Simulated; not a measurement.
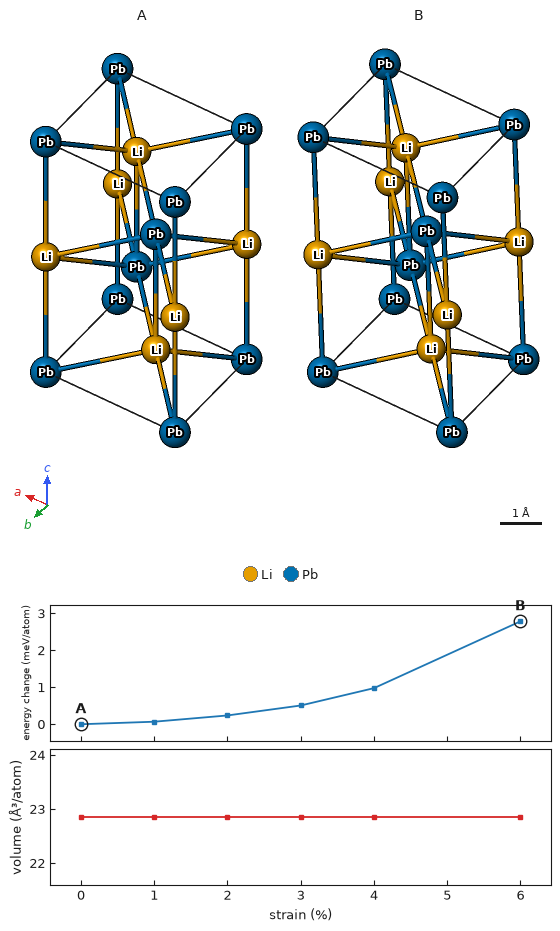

Members of a series of calculations on crystalline LiPb (set up in R-3m), marked on the first curve. A ball-and-stick model of the cell of the calculation, seen from a free direction.

Computed with an electronic-structure code, DFT PBE, scalar-relativistic, plane waves, PAW. Set-up: plane-wave cutoff 420 eV; k-point mesh 9 × 9 × 6; occupations gaussian; smearing width 0.1 eV; no spin polarisation.

Q: Which kind of strain is it, and how does the structure respond?

A: Shear of c along a, cell held, atoms relaxed. A (strain 0.0 %): energy change 0.0 meV/atom, volume 22.85 Å³ per atom. B (strain 6.0 %): energy change 2.8 meV/atom, volume 22.85 Å³ per atom. The rest compares A with B. The drawn cell changes at constant volume: a = b unchanged at 5.055 Å, c 6.194 → 6.205 Å (+0.2 %), α 90.0° → 91.7°, β 90.0° → 86.6°. Among the bonded contacts that change: Li–Pb 3.096 → 3.045 to 3.147 Å.

Time and hardware: 6 of the runs behind this (PBE single point; inputs of 6 atoms) took 13 to 62 s of wall time each (median 62 s), on one thread (processor not recorded). The program was a development build.
